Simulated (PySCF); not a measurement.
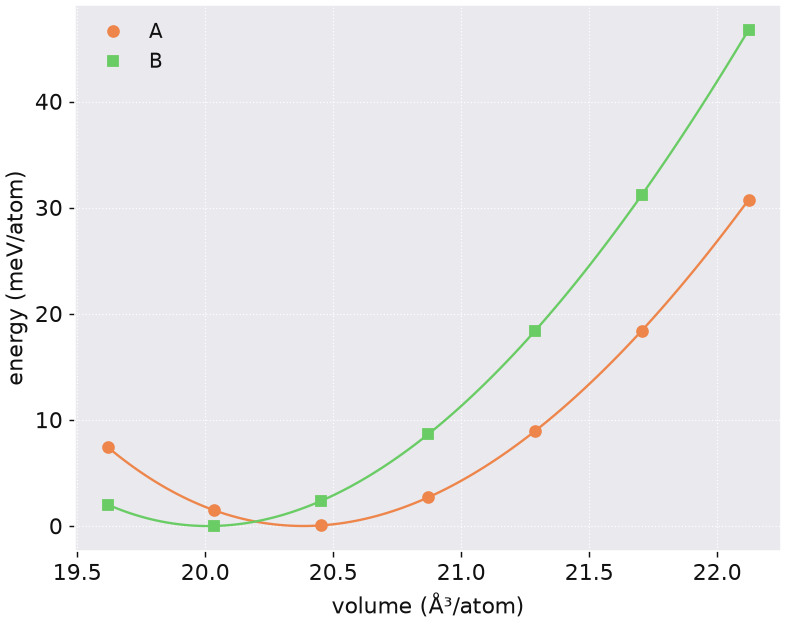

The figure compares two calculations of the energy against volume, each curve from its own zero. The first is for CdS, space group Fm-3m (No. 225).

The cell holds 2 atoms.

How it was computed, with PySCF 2.14.0: periodic DFT in Gaussian orbitals, no spin polarisation; energies at scaled volumes of the given cell, shape and fractions fixed, counted from the fit's minimum, third-order Birch-Murnaghan fit. Level: r2SCAN.

```json
{"setting": "k mesh", "value": "4×4×4"}
{"setting": "occupations", "value": "Fermi–Dirac"}
{"setting": "smearing width", "value": "0.05 eV"}
{"setting": "potentials", "value": "DZVP MOLOPT SR/GTH PBE"}
{"setting": "density cutoff", "value": "78 Ha"}
{"setting": "program settings", "value": "basis Cd DZVP-MOLOPT-SR-GTH-q12, basis S DZVP-MOLOPT-SR-GTH-q6"}
```

In the second, the level changes from r2SCAN to r2SCAN with D3(BJ).

### Which of A and B is the second calculation, and what did the change do?

B. The equilibrium volume falls from 20.38 to 20.01 Å³/atom (−1.8 %) and the bulk modulus rises from 77.4 to 81.2 GPa (+4.9 %).

For both, limits of the calculation: coarse k mesh.

V0 and the bulk modulus come from third-order Birch–Murnaghan fits.

Timing: the PySCF run behind this (2 atoms in its input) took 12 min of wall time on 4 threads of Arm Neoverse V2. The host was shared with other jobs.
